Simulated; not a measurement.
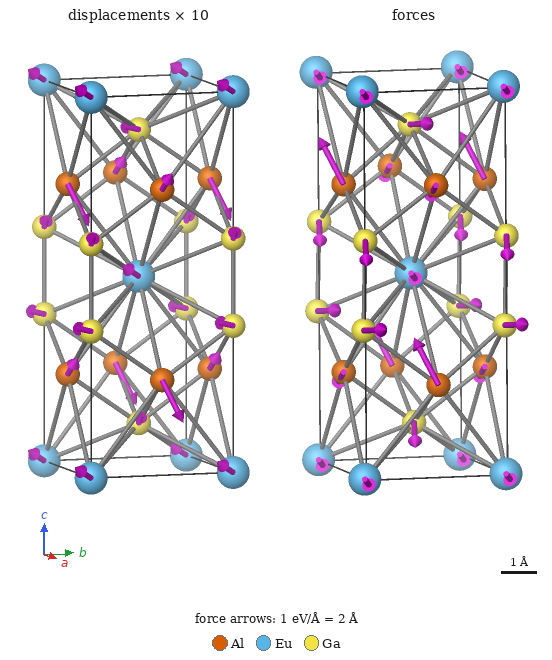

Left: a crystal of EuAl2Ga2 (built on the EuAl2Ga2-type type), with purple arrows for the displacements applied to it (without the part that the change of the cell carries along). Right: the displaced structure with the computed forces. Besides, the cell is strained by +3.0 % along [3 −1 −1], +1.0 % along [2 −2 1], −1.0 % roughly along [2 3 1] (volume +3.0 %). Style: ball-and-stick. Shown: the conventional cell (2 times the calculation's cell), slightly off an axis. Lengths and directions refer to the drawn axes.

Computed with an electronic-structure code, DFT PBE+U, scalar-relativistic, plane waves, PAW. Settings: plane-wave cutoff 420 eV; k-point mesh 8 × 8 × 8; occupations gaussian; smearing width 0.05 eV; U Eu 6.0 eV; collinear spin.

> Where do the forces point?

Atoms are displaced by up to 0.14 Å (root mean square over those that move 0.10 Å) relative to the cell: Eu 0.09 Å roughly along [2 −3 1]. No relaxation follows. The energy rises by 35.7 meV per atom. The pressure goes from 0.0 to −0.9 GPa. The principal stresses (compression positive) are 0.5 GPa roughly along [3 1 1], −1.2 GPa roughly along [1 −3 0], −2.2 GPa roughly along [1 0 −1]. The largest force is 0.79 eV/Å, on an Al atom. The forces mostly point back along the displacements (cosine −0.94). The absolute magnetisation stays at 7.25 μB per cell. Some distances before and after: Al–Eu 3.522 → 3.372 to 3.759 Å, Eu–Ga 3.317 → 3.229 to 3.508 Å, Al–Ga 2.637 → 2.492 to 2.812 Å, Ga–Ga 2.546 → 2.612 Å. The space group (tolerance 0.01 Å) goes from I4/mmm (No. 139) to P1 (No. 1).

Wall-clock times with 5 atoms in the input: PBE+U fixed-volume relaxation, 23 s; PBE+U single point, 1.8 min. They ran on 4 threads of Arm Neoverse V2. Launch command: `dft run input.yaml --threads 4 --pin off --max-ram 7168MiB --backend cpu --events-out ev --progress --plain --runs-dir out`. Each time covers all that its run computed. The hosts were shared with other jobs. The program was a development build.
